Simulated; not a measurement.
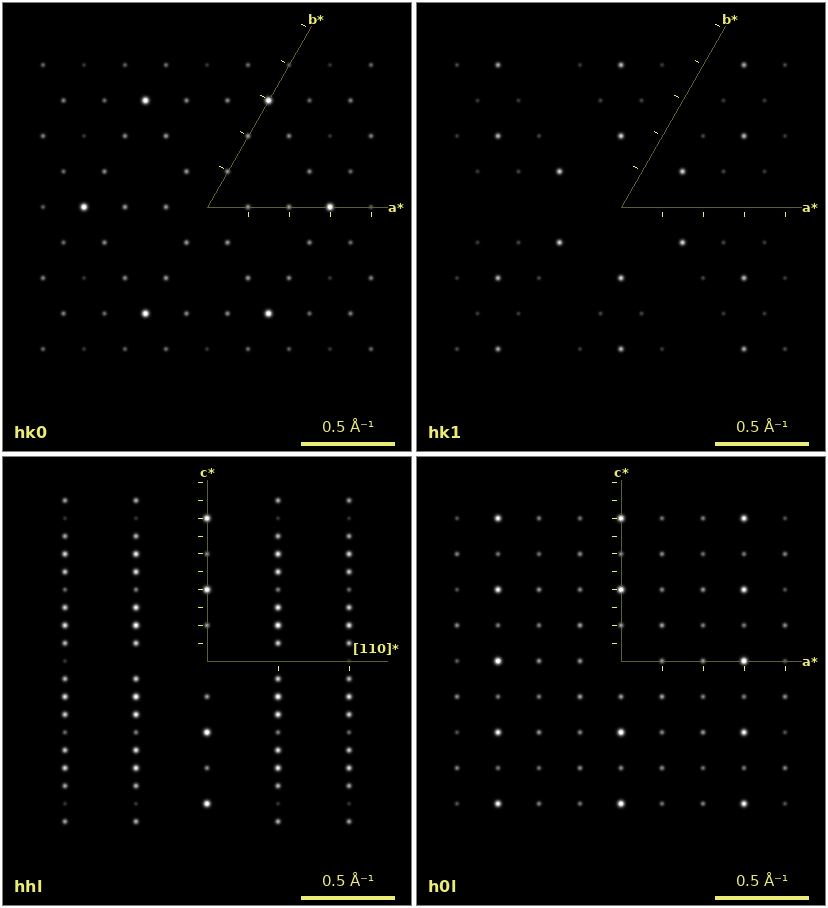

Simulated precession-type sections (X-rays; kinematic intensities, B = 0.5 Å²). The ticks mark integer indices of the conventional cell.

What cell do the layers give?

Answer. a* = 0.221, b* = 0.221, c* = 0.096 Å⁻¹, γ* = 60°; the cell is hexagonal with a = 5.23 Å, c = 10.41 Å (hexagonal axes).

Which reflection conditions do the layers show?

Answer. Reflections are present only under these conditions. hkl: no condition; hk0: no condition; h0l: l = 2n; hhl: no condition; 00l: l = 2n. The lattice is primitive (P). A few very weak reflections are below the display threshold.

Which space groups fit?

Answer. The intensities have Laue symmetry 6/mmm (the hk0 layer shows 6mm, hk1 shows 6mm). With these conditions the candidates are P6_3cm (No. 185), P-6c2 (No. 188), P6_3/mcm (No. 193). Diffraction geometry alone does not choose among them; the structure has P6_3/mcm. The compound is Nb5N6. Structure: the end point of a relaxation with DFT PBE, scalar-relativistic, plane waves, PAW.

Run time: the PBE cell relaxation behind this (22 atoms in its input) needed 8.1 min on one thread of Arm Neoverse V1, with a peak memory of 1.3 GiB. Launch command: `dft run input.yaml --threads 1 --pin off --max-ram 2560MiB --backend cpu --events-out ev --progress --plain --runs-dir out`. The host was shared, and the program was a development build.
